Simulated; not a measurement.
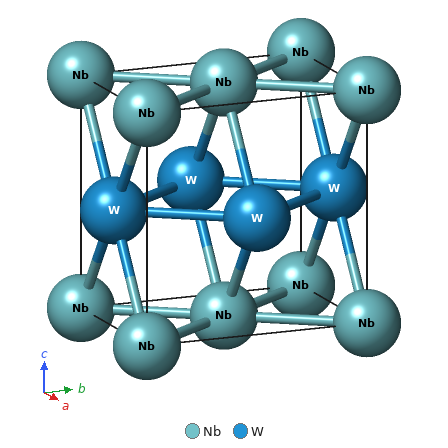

System: NbW, space group Cmmm (No. 65). The picture shows the conventional cell.

Starting cell:
```
CELL_PARAMETERS angstrom
1.59765 -2.26155 0.00000
1.59765 2.26155 0.00000
0.00000 0.00000 4.54735
ATOMIC_POSITIONS crystal
Nb 0.00000 0.00000 0.00000
W 0.50000 0.50000 0.50000
```

Computed with an electronic-structure code: plane-wave density functional theory, PAW datasets, Methfessel-Paxton smearing 0.2 eV: resistivity and Hall coefficient from the Boltzmann equation with scattering by harmonic phonons alone, displaced supercell. Level: PBEsol, no spin polarisation.

| setting | value |
| --- | --- |
| PAW set | soft_2 |
| wave cutoff | 420 eV |
| k mesh | 14×14×8 |
| supercell | (2, 2, 2) |
| fine mesh | 28×28×16 |

Predict the resistivity xx and resistivity zz against temperature. The temperature takes the values 50, 100, 200, 300, 500 K.

The resistivity xx rises from 0.099 μΩ·cm at temperature 50 K to 7.413 μΩ·cm at 500 K. The resistivity zz rises from 0.102 μΩ·cm at temperature 50 K to 7.232 μΩ·cm at 500 K. The transport lambda xx is 0.257. The transport lambda zz is 0.244. The plasma energy xx is 8.11 eV.

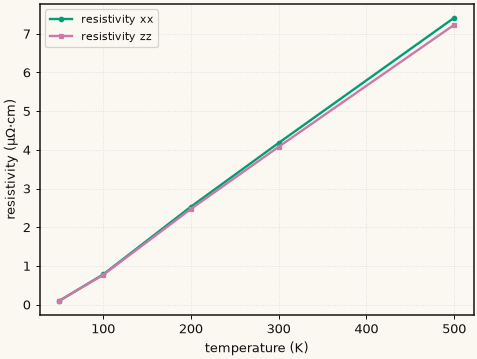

Limits of the calculation: no spin-orbit coupling, which matters for these elements; not converged in the fine mesh; small supercell, couplings not converged in it.

Run time: the PBEsol phonon run behind this took 2.1 min (wall time) on 8 threads of AMD EPYC 9R45 (Zen 5), with a peak memory of 5.1 GiB. The command was `dft run input.yaml --threads 8 --pin off --max-ram 15360MiB --backend cpu --events-out ev --progress --plain --runs-dir out`. The host was shared, and the program was a development build.
